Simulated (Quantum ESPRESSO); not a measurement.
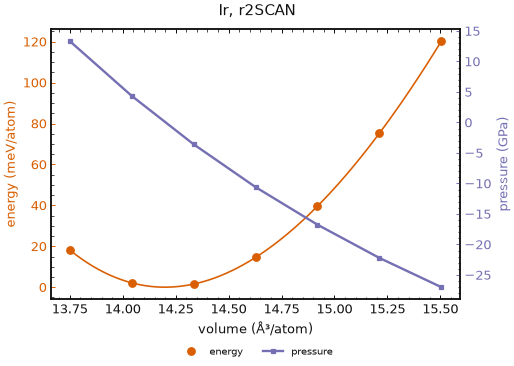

Computed with Quantum ESPRESSO 7.5: plane-wave DFT, no spin polarisation; energies at scaled volumes of the given cell, shape and fractions fixed, counted from the fit's minimum, third-order Birch-Murnaghan fit. Level: r2SCAN.

- k mesh: 7×7×4
- occupations: Fermi–Dirac
- smearing width: 0.05 eV
- potentials: SG15 PBE 1.2
- wave cutoff: 925.2 eV
- density cutoff: 3701 eV

Cell as given: a = 2.751 Å, b = 2.751 Å, c = 4.462 Å, α = 90.00°, β = 90.00°, γ = 120.00°; 2 atoms.

**Figure.** Energy and pressure against volume for Ir, space group P6_3/mmc (No. 194).

A third-order Birch–Murnaghan fit gives V0 = 14.20 Å³/atom, B0 = 384 GPa and B′ = 5.1. The energy is 18 meV/atom at volume 13.75 Å³/atom and 120 meV/atom at 15.50 Å³/atom; the lowest computed point is at volume 14.33 Å³/atom (2 meV/atom). The pressure falls from 13.35 GPa at volume 13.75 Å³/atom to −27.00 GPa at 15.50 Å³/atom, and changes sign near 14.20 Å³/atom.

Caveats: coarse k mesh; potentials made for another functional; the atomic fractions, and in a volume scan the shape, are frozen while scaling, which makes layered, chain and framework solids too stiff.

Time and hardware: the r2SCAN equation of state behind this (2 atoms in its input) took 26 min of wall time on 2 MPI ranks of Intel Xeon Platinum 8259CL (Skylake/Cascade Lake). Launch command: `OMP_NUM_THREADS=1 mpirun -n 2 pw.x -nk 2 -in pw.in > pw.out`. The host was shared with other jobs.
